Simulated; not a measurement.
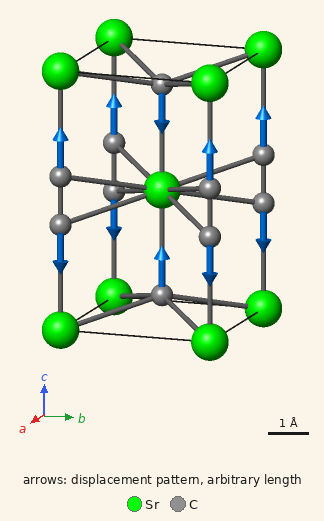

One vibrational mode of crystalline SrC₂ at the zone centre. The blue arrows are the displacements of the atoms (eigenvector over the root of the mass), of arbitrary overall length and sign. The picture is a ball-and-stick view of the conventional cell (2 times the calculation's cell), seen slightly off an axis. Lengths and directions refer to the drawn axes.

Theory: DFT LDA, scalar-relativistic, plane waves, PAW. Set-up: plane-wave cutoff 420 eV; k-point mesh 10 × 10 × 10; occupations fixed; no spin polarisation.

Frequencies are those without the non-analytic (LO–TO) term.

Question: What mode is this, and where does it lie in the spectrum?

Answer: This is the A₁g mode at 56.7 THz, the highest optical level, Raman-active by symmetry. The Sr atoms stay at rest; all motion is along c; atoms of one kind move against one another, with no net shift of their sublattice; it stretches short C–C bonds (1.25 Å).

Timing: a run of the LDA phonon calculation behind this took 4.9 min of wall time on one thread of Arm Neoverse N1, with a peak memory of 0.92 GiB. The host was shared, so the time is rough. The program was a development build.
